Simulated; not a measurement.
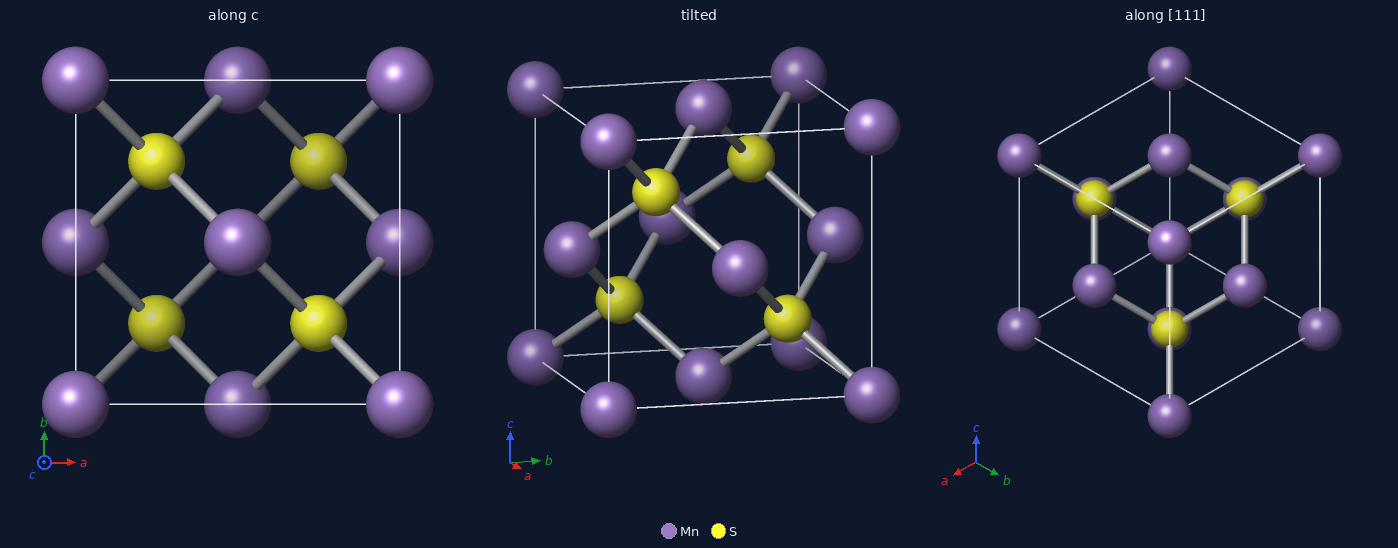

The figure gives a ball-and-stick picture of the atoms, viewed along the c axis, slightly off an axis and along [111]. One conventional unit cell is framed, with atoms on its boundary repeated.

**What is the chemical formula?**

MnS. The cell holds 4 Mn, 4 S, counting shared atoms by their share.

**Determine the space group.**

F-43m (No. 216), with Mn on 4a and S on 4c.

**Structure type?**

Zinc blende (sphalerite type).

**What is the dimensionality of the bonded network?**

The bonds build a three-dimensional framework.

Provenance: a structure as deposited in the Crystallography Open Database. Earlier steps of the study may have refined or changed the cell and positions. A calculation with the program used it as input.

Run time: the PBEsol single point with spin-orbit coupling behind this (2 atoms in its input) took 18 s of wall time on 4 threads of Arm Neoverse V2, with a peak memory of 0.79 GiB. The host was shared with other jobs. The program was a development build.
